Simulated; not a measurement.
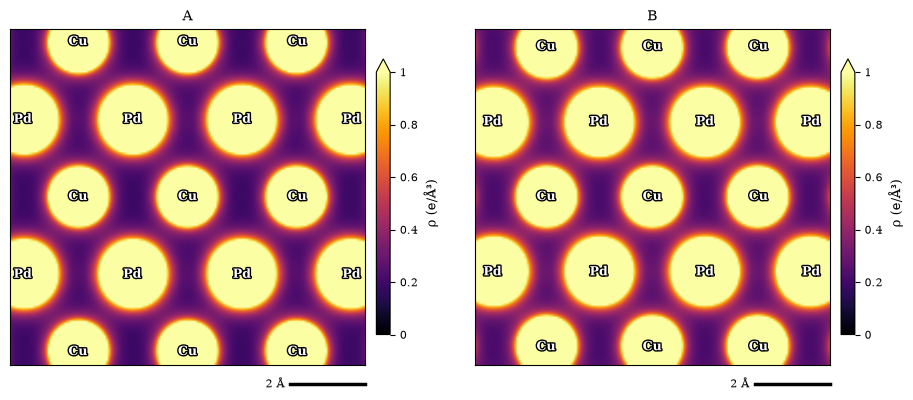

CuPd. The valence charge density (pseudo) of two cells that differ in size, on the (101) plane of each (indices in the axes of the calculation cell), at one length scale and on one colour scale: A has 12.6 Å³ an atom and B 11.4.

Space group Pm-3m; computed without spin polarisation.

The calculation used DFT LDA, scalar-relativistic, plane waves, PAW.

The larger cell:

```cif
data_structure
_symmetry_space_group_name_H-M 'P 1'
_symmetry_Int_Tables_number 1
_cell_length_a 2.9304
_cell_length_b 2.9304
_cell_length_c 2.9304
_cell_angle_alpha 90.000
_cell_angle_beta 90.000
_cell_angle_gamma 90.000
_cell_volume 25.17
loop_
_atom_site_label
_atom_site_type_symbol
_atom_site_fract_x
_atom_site_fract_y
_atom_site_fract_z
_atom_site_occupancy
Cu1 Cu 0.00000 0.00000 0.00000 1
Pd1 Pd 0.50000 0.50000 0.50000 1
```

The smaller cell: a = 2.839 Å, b = 2.839 Å, c = 2.839 Å, α = 90.00°, β = 90.00°, γ = 90.00°.

Question: What changes from the larger cell to the smaller?

Answer: From the larger cell to the smaller, Cu–Pd goes from 2.54 to 2.46 Å, and the density at its midpoint from 0.35 to 0.41 e/Å³; the pressure goes from 0.0 to 25 GPa.

Time and hardware: of two timed runs behind this (LDA cell relaxation; inputs of 2 atoms), the shorter needed 12 s of wall time and the longer 21 s, on one thread of Arm Neoverse V1. Launch command: `dft run input.yaml --threads 1 --pin off --max-ram 3072MiB --backend cpu --events-out ev --progress --plain --runs-dir out`. The hosts were shared, and the program was a development build.
